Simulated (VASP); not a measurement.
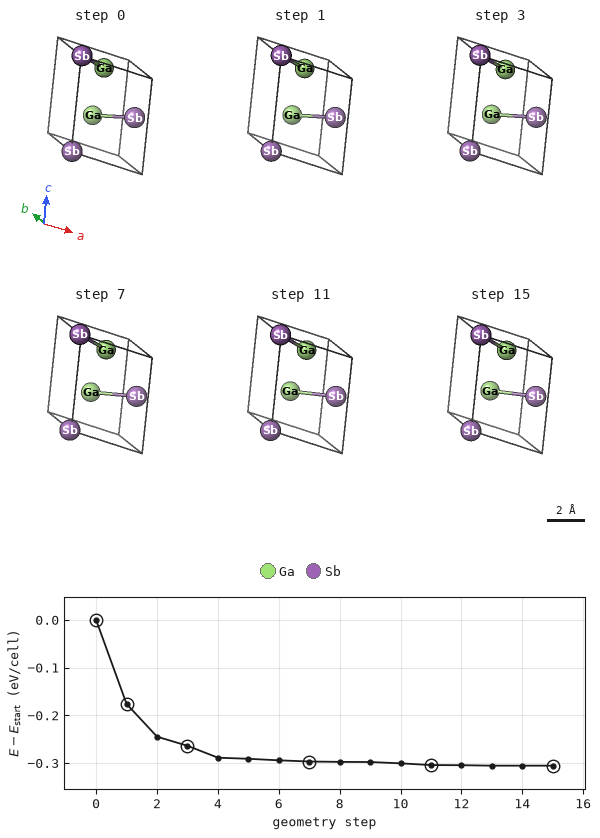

Frames of a relaxation of crystalline GaSb (set up in P1), marked on the history of the run. The picture is a ball-and-stick view of the cell of the calculation, seen slightly off an axis.

The run lets the atoms move in a fixed cell.

Method: VASP 6.6.1, Kohn-Sham DFT of a periodic cell, PBEsol, VASP PAW PBE potentials, recommended.

The input:
```
SYSTEM = GaSb
ALGO = Fast
EDIFF = 1E-6
EDIFFG = -0.02
ENCUT = 520
GGA = PS
IBRION = 2
ISIF = 2
ISMEAR = 0
LASPH = .TRUE.
LCHARG = .FALSE.
LREAL = .FALSE.
LWAVE = .FALSE.
NELM = 80
NSW = 60
PREC = Accurate
SIGMA = 0.05
```

Launched with:
```bash
cat potpaw_PBE.64/Ga_d/POTCAR potpaw_PBE.64/Sb/POTCAR > POTCAR
mpirun -np 1 vasp_std > vasp.out
```

### What happens along the run?

The run was cut off at its time limit before it had confirmed the relaxation, so the last structure need not be the relaxed one. The largest moves, 0.25 Å, are those of Ga atoms. Largest moves by element: Ga 0.25 Å, Sb 0.10 Å. The cell stays as it was. Among the contacts that change: Ga–Ga 2.703 → 3.082 Å, Ga–Sb 2.578 → 2.861 Å, Ga–Sb 3.164 → 2.886 Å, Ga–Sb 3.044 → 2.840 Å. Among the angles between lasting bonds that change: Ga–Sb–Sb 115.4° → 106.9°, Ga–Sb–Sb 97.4° → 105.2°, Sb–Ga–Sb 138.7° → 146.1°. The space group stays P1 (No. 1). The energy falls by 0.305 eV per cell of the calculation in 15 geometry steps. The largest force component goes from 1.4 to 0.053 eV/Å. From step 0 to 1: a Sb atom moves most (0.07 Å), energy −0.176 eV per cell of the calculation. From step 1 to 3: Ga and Sb atoms move most (0.09 Å), energy −87.7 meV per cell of the calculation. From step 3 to 7: a Ga atom moves most (0.09 Å), energy −33.0 meV per cell of the calculation. From step 7 to 11: a Ga atom moves most (0.06 Å), energy −7.4 meV per cell of the calculation. From step 11 to 15: a Ga atom moves most (0.03 Å), energy −1.3 meV per cell of the calculation.

| step | E − E(0), meV/atom | largest force component, eV/Å |
| --- | --- | --- |
| 0 | 0.00 | 1.4371 |
| 1 | -43.95 | 0.5835 |
| 2 | -61.09 | 0.2645 |
| 3 | -65.87 | 0.2004 |
| 4 | -72.11 | 0.1137 |
| 5 | -72.69 | 0.1221 |
| 6 | -73.49 | 0.0739 |
| 7 | -74.12 | 0.0737 |
| 8 | -74.30 | 0.1341 |
| 9 | -74.39 | 0.0911 |
| 10 | -75.07 | 0.0751 |
| 11 | -75.98 | 0.0403 |
| 12 | -76.05 | 0.0897 |
| 13 | -76.29 | 0.0482 |
| 14 | -76.29 | 0.0546 |
| 15 | -76.29 | 0.0534 |

The PBEsol relaxation behind this (4 atoms in its input) was stopped at its time limit after 25 min of wall time on one MPI rank of Intel Xeon Platinum 8488C (Sapphire Rapids). The host was shared, so the time is rough.
